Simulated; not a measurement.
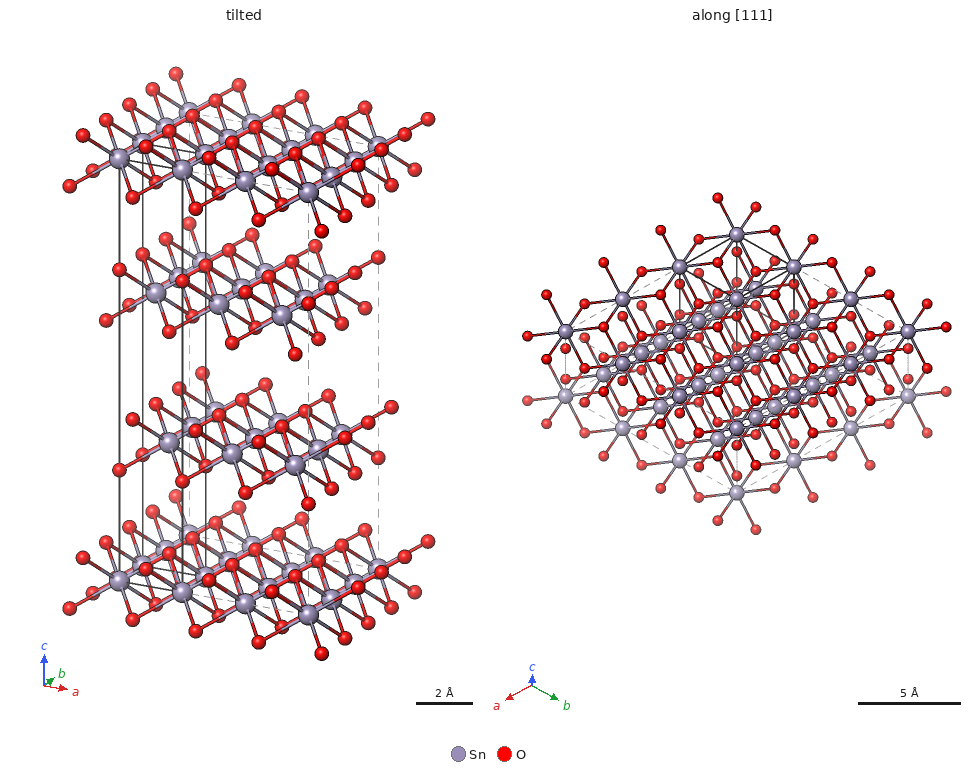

Crystal structure, ball-and-stick style, seen slightly off an axis and along [111]. The picture spans 3×3×1 cells, one conventional unit cell being drawn with solid lines. A few atoms beyond the faces are included.

- The structure is one of SnO2.
- The symmetry is that of R-3m (No. 166), on a rhombohedral (trigonal R) lattice.
- Among the common structure types it is cadmium chloride (CdCl₂) type.
- The cell holds 9 atoms (3 Sn, 6 O), Z = 3.
- Sn is linked to six O in a distorted octahedral arrangement at about 2.2 Å. The O atoms are each bonded to three Sn in a trigonal pyramidal arrangement at about 2.2 Å.
- The contacts within bonding distance build SnO2 layers parallel to (001).

Its origin is a structure listed in the Materials Project. The cell was then strained or its atoms displaced on purpose. It went into a calculation with the program.

At this level of theory the run's own cell isn't at rest (stretched, at -12 GPa and forces up to 1.7 eV/Å), so its distances can differ from those at equilibrium, the more so the softer the solid.

Timing: the r2SCAN single point behind this (3 atoms in its input) took 14 s of wall time on one thread of Intel Xeon at 2.7 GHz, with a peak memory of 0.55 GiB. Command: `dft run input.yaml --threads 1 --pin off --max-ram 2560MiB --backend cpu --events-out ev --progress --plain --runs-dir out`. The host was shared, so the time is rough. The program was a development build.
